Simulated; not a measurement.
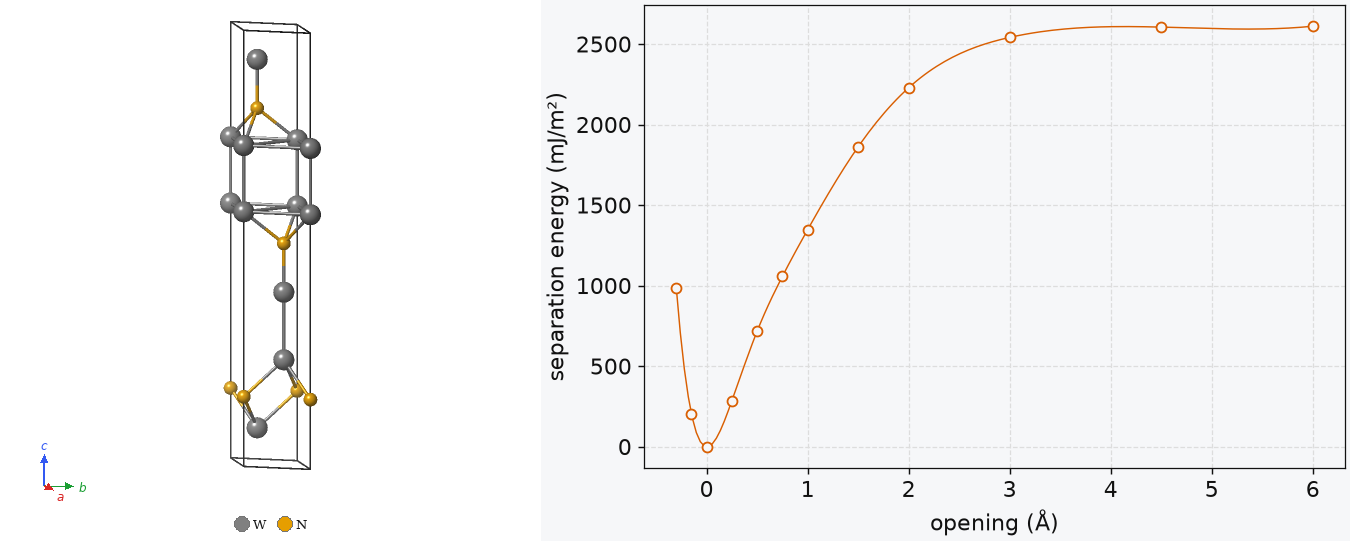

Plotted: separation energy against opening for W₂N, space group P-3m1 (No. 164). The cell is drawn beside the plot.

Structure:
```xyz
9
Lattice="-2.8025 0.0000 0.0000 -1.4012 -2.4270 0.0000 0.0000 0.0000 17.4517" Properties=species:S:1:pos:R:3 pbc="T T T"
W     0.0000    0.0000   12.8424
W    -1.4012   -2.4270   10.1921
W    -1.4012   -0.8090   16.0986
W    -2.8025   -1.6180    6.9359
W    -1.4012   -0.8090    1.3535
W    -2.8025   -1.6180    4.2293
N    -2.8025    0.0000    2.7914
N    -1.4012   -0.8090   14.1469
N    -2.8025   -1.6180    8.8876
```

How it was computed, with an electronic-structure code: rigid opening of a crystal across a plane by lengthening cell vector c along the normal, one cut a cell, unrelaxed, by plane-wave density functional theory with PAW datasets, free energies less that of the undisturbed cell; scalar-relativistic. Level: PBEsol, no spin polarisation.

wave cutoff 420 eV; k mesh 16×16×3; occupations Gaussian; smearing width 0.15 eV; k shift (0, 0, 0) (mesh steps); start relaxed; height of the cut 0 (fraction of cell vector c).

From this curve and the settings, what does the calculation give for the traction at the same points?

The traction goes from −76.66 GPa at opening −0.30 Å to 0.02 GPa at 6.00 Å, not monotonically, with a high of 17.70 GPa at 0.25 Å.

```
opening (Å)  traction (GPa)
      -0.30          -76.66
      -0.15          -29.98
       0.00           -0.13
       0.25           17.70
       0.50           15.54
       0.75           12.17
       1.00           11.22
       1.50            9.01
       2.00            5.66
       3.00            1.29
       4.50            0.08
       6.00            0.02
```

Caveats: no spin polarisation, a magnetic state may lie lower.

Cost: 12 of the runs behind this (PBEsol single point; inputs of 9 atoms) needed 13 to 25 s of wall time each (median 21 s), on 2 threads of Intel Xeon Platinum 8488C (Sapphire Rapids). Launch command: `dft run input.yaml --threads 2 --pin off --max-ram 5120MiB --backend cpu --events-out ev --progress --plain --runs-dir out`. The hosts were shared with other jobs. The program was a development build.
